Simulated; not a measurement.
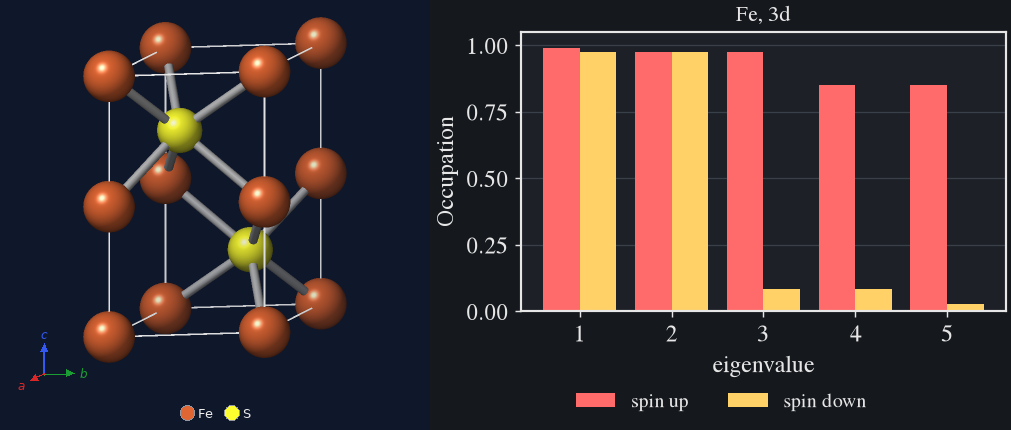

Eigenvalues of the local occupation matrix of the d shell (Löwdin-orthogonalised atomic projectors). The structure is drawn too.

System: FeS, space group P6_3/mmc (No. 194), 4 atoms in the cell, FeS type; a = 3.43 Å, b = 3.43 Å, c = 5.79 Å, α = 90.00°, β = 90.00°, γ = 120.00°.

Computed with an electronic-structure code: DFT PBEsol+U, scalar-relativistic, plane waves, PAW, Ueff = 7 eV on Fe d, spin-polarised, 6×6×4 k mesh, Gaussian smearing of 0.05 eV.

**How many states of the shell are filled, counting eigenvalues over 0.6?**

Counting eigenvalues over 0.6 as filled, Fe has 7 filled d states (d⁷), 5 up and 2 down, high spin; the eigenvalues sum to 6.8. The small eigenvalues come from mixing with neighbours' orbitals.

Start of the run: total moment held at first, then free. Such runs often end in metastable states, so this need not be the lowest one.

The run behind this (4 atoms in its input) needed 5.3 s (wall time) on 2 threads of Arm Neoverse V1, with a peak memory of 0.38 GiB. The host was shared, so the time is rough. The program was a development build.
